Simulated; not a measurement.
## Single-point calculation of LiNbO$_{3}$ (part 1 of 2)

System: LiNbO$_{3}$ (40 atoms in the cell).
Method: DFT PBE, scalar-relativistic, plane waves, PAW, no spin polarisation.

The structure derives from an entry of the Crystallography Open Database.

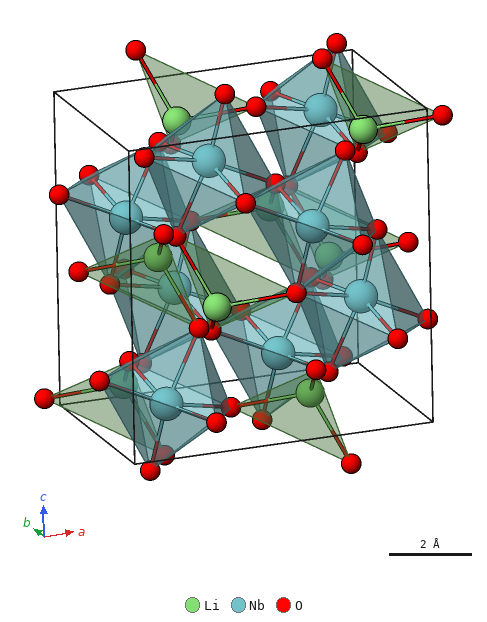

Fig. 1: The structure as given in the input (polyhedral view of the cell of the calculation, seen slightly off an axis; polyhedra are completed across the faces of the cell). An atom can appear more than once, as a periodic image.

Input file
```yaml
crystal:
  lattice:
    - [-5.212, -3.00915, 4.785333]
    - [5.212, -3.00915, 4.785333]
    - [0.0, 6.018299, 4.785333]
  atoms:
    - { symbol: Li, position: [0.379, 0.379, 0.379] }
    - { symbol: Li, position: [0.879, 0.879, 0.379] }
    - { symbol: Li, position: [0.879, 0.379, 0.879] }
    - { symbol: Li, position: [0.379, 0.879, 0.879] }
    - { symbol: Li, position: [0.621, 0.121, 0.121] }
    - { symbol: Li, position: [0.121, 0.621, 0.121] }
    - { symbol: Li, position: [0.121, 0.121, 0.621] }
    - { symbol: Li, position: [0.621, 0.621, 0.621] }
    - { symbol: Nb, position: [0.1457, 0.1457, 0.1457] }
    - { symbol: Nb, position: [0.6457, 0.6457, 0.1457] }
    - { symbol: Nb, position: [0.6457, 0.1457, 0.6457] }
    - { symbol: Nb, position: [0.1457, 0.6457, 0.6457] }
    - { symbol: Nb, position: [0.8543, 0.3543, 0.3543] }
    - { symbol: Nb, position: [0.3543, 0.8543, 0.3543] }
    - { symbol: Nb, position: [0.3543, 0.3543, 0.8543] }
    - { symbol: Nb, position: [0.8543, 0.8543, 0.8543] }
    - { symbol: O, position: [0.084, 0.3855, 0.2445] }
    - { symbol: O, position: [0.584, 0.8855, 0.2445] }
    - { symbol: O, position: [0.584, 0.3855, 0.7445] }
    - { symbol: O, position: [0.084, 0.8855, 0.7445] }
    - { symbol: O, position: [0.2445, 0.084, 0.3855] }
    - { symbol: O, position: [0.7445, 0.584, 0.3855] }
    - { symbol: O, position: [0.7445, 0.084, 0.8855] }
    - { symbol: O, position: [0.2445, 0.584, 0.8855] }
    - { symbol: O, position: [0.3855, 0.2445, 0.084] }
    - { symbol: O, position: [0.8855, 0.7445, 0.084] }
    - { symbol: O, position: [0.8855, 0.2445, 0.584] }
    - { symbol: O, position: [0.3855, 0.7445, 0.584] }
    - { symbol: O, position: [0.916, 0.1145, 0.2555] }
    - { symbol: O, position: [0.416, 0.6145, 0.2555] }
    - { symbol: O, position: [0.416, 0.1145, 0.7555] }
    - { symbol: O, position: [0.916, 0.6145, 0.7555] }
    - { symbol: O, position: [0.7555, 0.416, 0.1145] }
    - { symbol: O, position: [0.2555, 0.916, 0.1145] }
    - { symbol: O, position: [0.2555, 0.416, 0.6145] }
    - { symbol: O, position: [0.7555, 0.916, 0.6145] }
    - { symbol: O, position: [0.6145, 0.2555, 0.416] }
    - { symbol: O, position: [0.1145, 0.7555, 0.416] }
    - { symbol: O, position: [0.1145, 0.2555, 0.916] }
    - { symbol: O, position: [0.6145, 0.7555, 0.916] }
basis:
  ecutwfc: 420
  fft_grid_basis: typed
kpoints:
  mp_grid: { grid: [3, 3, 3] }
hamiltonian:
  xc: pbe
  pseudopotentials: { kind: paw }
scf:
  occupations: { method: gaussian, width: 0.05 }
output:
  forces: true
  stress: false
  eigenvalues: true
  bader: false
  write_density: true
  volumetric_format: npy
```

Run on 4 threads of Intel Xeon (Granite Rapids), 32 GiB of memory available, shared host.

Launch command:
```bash
dft run input.yaml --threads 4 --pin off --max-ram 10240MiB --backend cpu --events-out ev --progress --plain --runs-dir out
```

Output
```
Engine: dft, x86_64-unknown-linux-gnu
Pseudopotentials: kind: paw
Pseudopotential: Li, paw, valence charge 3, recommended cutoff 420 eV (normal), Li.paw
Pseudopotential: Nb, paw, valence charge 13, recommended cutoff 420 eV (normal), Nb.paw
Pseudopotential: O, paw, valence charge 6, recommended cutoff 420 eV (normal), O.paw
Functional definition: PBE
  parameter kappa = 0.804
  parameter beta = 0.06672455060314922
  exchange = pbe_x(kappa = kappa, mu = beta*pi^2/3)
  correlation = pbe_c(beta = beta)
Crystal: 40 atoms, lattice volume = 450.310 Å³
Basis set: ecut = 420 eV, 8769 PW (Γ), exchange–correlation on 108×108×108 points (8 copies of the dense FFT grid, shifted against one another)
Bands: 176, of which v1, the nominal top of the filled ones, is band 136 counted from 1 (135 counted from 0)
Symmetry: 24 space group operations
Space group: R-3 (ITA 148), of the structure as read, at distance tolerance 7.7e-5 Å
k-points: 6 of 27
Non-local potential: Li, projectors of the file, l = 0: 3, l = 1: 2, l = 2: 1
Non-local potential: Nb, projectors of the file, l = 0: 3, l = 1: 2, l = 2: 2, l = 3: 1
Non-local potential: O, projectors of the file, l = 0: 2, l = 1: 2, l = 2: 1
PAW form: soft (Blöchl's): semilocal exchange-correlation on the pseudo side does not see the compensation charge
PAW one-centre angular grid: Li, 110 points (default); XC on 64 Gauss nodes
PAW one-centre angular grid: Nb, 590 points (default); XC on 64 Gauss nodes
PAW one-centre angular grid: O, 110 points (default); XC on 64 Gauss nodes
Initial density: superposition of atomic densities (neutral atoms: chi_scale 0, normalization atom), corrected by the library's trained network
Initial wavefunctions: pseudopotential atomic-orbital guess
Functional: x = pbe(κ = 0.804, μ = 0.2195149727645171), c = pbe(β = 0.06672455060314922)
SCF iter   1: F=—  HF=-51715.491947 eV  |F-HF|=—  |Δ(HF+E_count)|=         —  Δρ=4.15e-3  dr2=3.13e-2  ethr=1.77e-3  ⟨swp⟩=6.3  Hψ=4045  notcnv=0  defer=34
preconditioner: auto → Resta (q_TF=auto, 2.508 Å⁻¹)  ε∞=5.4  [insulator: Δε(μ)=3.793 eV  Ē_g=11.566 eV  σ=0.050 eV  W_gap=1.00  n_scr=110 (ndim 8)  ℏωp=24.2 eV  f_vac=0.026  D(μ)=0.00/eV (n_scr^D=0)  ε∞_Penn≈5.4]
SCF iter   2: F=—  HF=-51715.495449 eV  |F-HF|=—  |Δ(HF+E_count)|=   3.50e-3  Δρ=2.01e-3  dr2=7.64e-3  ethr=1.15e-5  ⟨swp⟩=2.0  Hψ=1687  notcnv=0  defer=56
SCF iter   3: F=—  HF=-51715.497438 eV  |F-HF|=—  |Δ(HF+E_count)|=   1.99e-3  Δρ=9.26e-4  dr2=1.78e-3  ethr=2.81e-6  ⟨swp⟩=2.0  Hψ=1258  notcnv=0
automatic band count: iteration 3 solves 158 bands in place of 176: the levels show a gap, and the empty bands left out lie too high to hold charge; the band table lists the bands solved (type scf.n_extra_bands for more)
SCF iter   4: F=—  HF=-51715.498027 eV  |F-HF|=—  |Δ(HF+E_count)|=   5.89e-4  Δρ=1.12e-4  dr2=5.39e-5  ethr=6.54e-7  ⟨swp⟩=2.0  Hψ=1311  notcnv=0
SCF iter   5: F=—  HF=-51715.499129 eV  |F-HF|=—  |Δ(HF+E_count)|=   1.10e-3  Δρ=2.76e-5  dr2=3.59e-6  ethr=1.98e-8  ⟨swp⟩=2.0  Hψ=1623  notcnv=0
SCF iter   6: F=—  HF=-51715.499130 eV  |F-HF|=—  |Δ(HF+E_count)|=   1.07e-6  Δρ=7.97e-6  dr2=3.41e-7  ethr=1.32e-9  ⟨swp⟩=2.0  Hψ=1623  notcnv=0
SCF iter   7: F=-51715.499130 eV  HF=-51715.499130 eV  |F-HF|=7.16e-9  |Δ(HF+E_count)|=   8.53e-8  Δρ=1.58e-6  dr2=1.32e-8  ethr=3.68e-11  ⟨swp⟩=8.0  Hψ=3540  notcnv=0
SCF 1 converged in 7 iterations: F = -51715.499130 eV  dr2 = 1.32e-8
  greatest PAW one-centre occupation: 1.000 electrons in one spin orbital (limit 2), on the Li atom at site 3 (counted from 0), in its partial waves of l = 0
SCF converged after 7 iterations
Free energy (F): -51715.499130 eV
Harris-Foulkes:  -51715.499130 eV  (|F-HF|=7.16e-9)
Internal energy: -51715.499130 eV  (E = F + TS)
E sigma→0 (E₀):  -51715.499130 eV
Fermi energy:    8.378673 eV
--- Per-component energies (eV) ---
  E_band       = -2294.710246
  E_kinetic    = 7560.523012
  E_local      = -19602.922303  (includes V_loc(G=0)·N_el)
  E_nonlocal   = 1801.461621
  E_hartree    = 6921.187803
  E_xc         = -3276.103984
  E_vxc        = -4092.229744  (∫ρ·V_xc dr)
  E_paw        = -28536.486481  (= ΣΔE_a)
  E_vpaw       = -1803.979346  (= ΣTr[D̂ρ^β])
  E_aug_tail   = 0.059195  (compensation charges beyond the density's cutoff)
  E_ewald      = -16583.217991
  E_smearing   = -0.000000  (= −TS)
  E_closure    = -0.000000  (closes the sum)
  Σ components = -51715.499130   (vs F -51715.499130, Δ=0.00e0)
--- Forces (eV/Å), atoms counted from 1 ---
  atom   1  Li     0.00000000     0.00000001    -0.28672691
  atom   2  Li     0.00000000     0.00000001    -0.28672691
  atom   3  Li     0.00000000     0.00000001    -0.28672691
  atom   4  Li     0.00000000     0.00000001    -0.28672691
  atom   5  Li    -0.00000000    -0.00000001     0.28672691
  atom   6  Li    -0.00000000    -0.00000001     0.28672691
  atom   7  Li    -0.00000000    -0.00000001     0.28672691
  atom   8  Li    -0.00000000    -0.00000001     0.28672691
  atom   9  Nb     0.00000000     0.00000001    -0.40477806
  atom  10  Nb     0.00000000     0.00000001    -0.40477806
  atom  11  Nb     0.00000000     0.00000001    -0.40477806
  atom  12  Nb     0.00000000     0.00000001    -0.40477806
  atom  13  Nb    -0.00000000    -0.00000001     0.40477806
  atom  14  Nb    -0.00000000    -0.00000001     0.40477806
  atom  15  Nb    -0.00000000    -0.00000001     0.40477806
  atom  16  Nb    -0.00000000    -0.00000001     0.40477806
  atom  17  O      0.55735874     0.26299221     0.86941456
  atom  18  O      0.55735874     0.26299221     0.86941456
  atom  19  O      0.55735874     0.26299221     0.86941456
  atom  20  O      0.55735874     0.26299221     0.86941456
  atom  21  O     -0.50643733     0.35119068     0.86941456
  atom  22  O     -0.50643733     0.35119068     0.86941456
  atom  23  O     -0.50643733     0.35119068     0.86941456
  atom  24  O     -0.50643733     0.35119068     0.86941456
  atom  25  O     -0.05092141    -0.61418298     0.86941453
  atom  26  O     -0.05092141    -0.61418298     0.86941453
  atom  27  O     -0.05092141    -0.61418298     0.86941453
  atom  28  O     -0.05092141    -0.61418298     0.86941453
  atom  29  O     -0.55735874    -0.26299221    -0.86941456
  atom  30  O     -0.55735874    -0.26299221    -0.86941456
  atom  31  O     -0.55735874    -0.26299221    -0.86941456
  atom  32  O     -0.55735874    -0.26299221    -0.86941456
  atom  33  O      0.50643733    -0.35119068    -0.86941456
  atom  34  O      0.50643733    -0.35119068    -0.86941456
  atom  35  O      0.50643733    -0.35119068    -0.86941456
  atom  36  O      0.50643733    -0.35119068    -0.86941456
  atom  37  O      0.05092141     0.61418298    -0.86941453
  atom  38  O      0.05092141     0.61418298    -0.86941453
  atom  39  O      0.05092141     0.61418298    -0.86941453
  atom  40  O      0.05092141     0.61418298    -0.86941453
  max |Σ_I F_I| component: 1.55e-15 eV/Å
--- Band table (eV; the first three rows and the last of 6) ---
```
